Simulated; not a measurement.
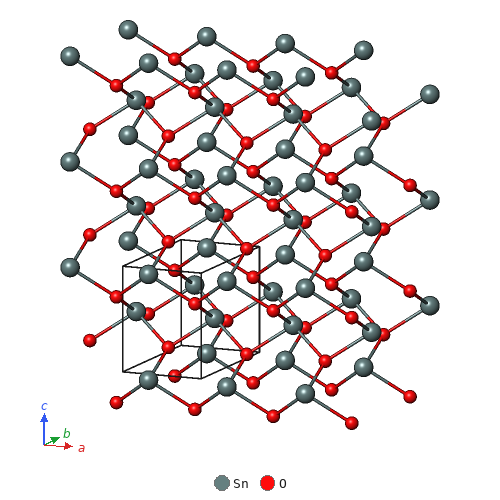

The compound is SnO (space group Pmn2_1, No. 31), taken as the input geometry of an electronic-structure calculation (not necessarily at equilibrium).

Bonds are taken as O–Sn below 2.4 Å. Simplification: prune 0- and 1-connected atoms, fold 2-connected ones into links.

**What kind of net remains, and which atoms are its nodes?**

A uninodal 3-connected, two-periodic (layers) net: Sn and O are 3-connected nodes.

**Name the underlying net.**

It is the hcb net, known from graphene.

**How do the layers lie?**

The layers lie parallel to (010).

**Give the first eight terms of the coordination sequence (nodes one, two, three … edges away).**

Sn and O: 3, 6, 9, 12, 15, 18, 21, 24.

**Give the point symbol of each node (shortest cycle at each angle).**

Sn and O: 6³.

The simplified net, drawn on the atoms' positions. Nodes are coloured by element. One layer is drawn. Edges to nodes outside the piece are drawn as stubs.

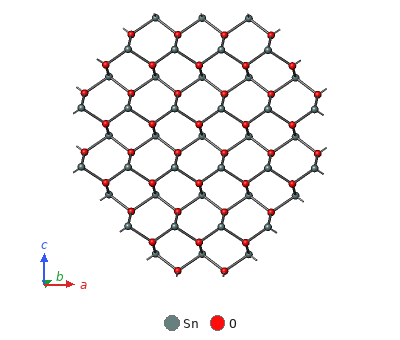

The PBE+D3(BJ) single point behind this (4 atoms in its input) took 9.6 s on one thread (processor not recorded). The program was a development build.
